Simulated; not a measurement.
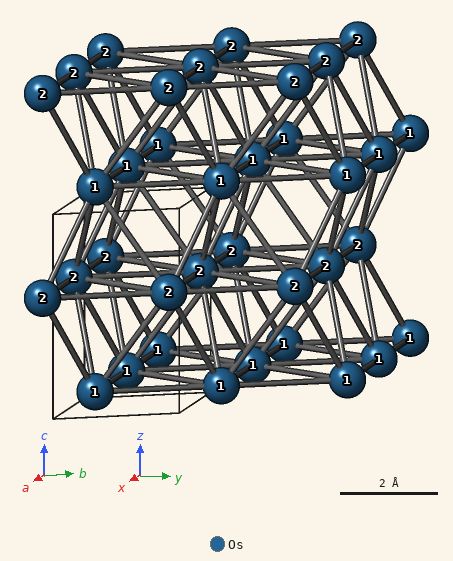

Solid Os (P6_3/mmc): the cell is strained equally along x and y and separately along z, with the atoms kept at their fractional coordinates. x, y and z are the Cartesian axes of the input. The picture shows the reference cell. The picture is a ball-and-stick view of the cell of the calculation, repeated 3 × 3 × 2 with one cell outlined, seen slightly off an axis.

Level of theory: DFT PBEsol, scalar-relativistic, plane waves, PAW. Set-up: plane-wave cutoff 420 eV; k-point mesh 18 × 18 × 12; occupations gaussian; smearing width 0.15 eV; no spin polarisation. Energies (free energies at the smearing named) are counted from the cell as listed in its source, which wasn't relaxed.

```xyz
2
Lattice="2.7341 0.0000 0.0000 -1.3670 2.3678 0.0000 0.0000 0.0000 4.3197" Properties=species:S:1:pos:R:3 pbc="T T T"
Os    0.0000    1.5785    1.0799
Os    1.3670    0.7893    3.2398
```

Q: Give the energy at each point on a grid with rows −0.080, −0.040, 0.000, 0.040, 0.080 and columns −0.080, −0.040, 0.000, 0.040, 0.080 (strain along x and y; strain along z).

A: Rows: strain along x and y; columns: strain along z; values in meV/atom.

```csv
,−0.080,−0.040,0.000,0.040,0.080
−0.080,1386,942,714,647,690
−0.040,602,280,143,148,252
0.000,270,56,0,64,216
0.040,243,125,140,257,446
0.080,416,383,462,623,845
```

In pairs of (strain along x and y; strain along z): the lowest computed point lies at (0.000, 0.000) (0 meV/atom), the highest at (−0.080, −0.080) (1386 meV/atom). The valley is tilted: raising the in-plane strain is made harder by raising the strain along z. Over the ranges scanned the energy rises more along the first axis, the in-plane strain. The pressure runs from −57.5 GPa at (0.080, 0.080) to 185.3 GPa at (−0.080, −0.080).

Run times: 24 of the runs behind this (PBEsol single point; inputs of 2 atoms) took 5.4 to 9.8 s of wall time each (median 6.2 s), on one thread of Arm Neoverse V1. Launch command: `dft run input.yaml --threads 1 --pin off --max-ram 2560MiB --backend cpu --events-out ev --progress --plain --runs-dir out`. The hosts were shared with other jobs. The program was a development build.
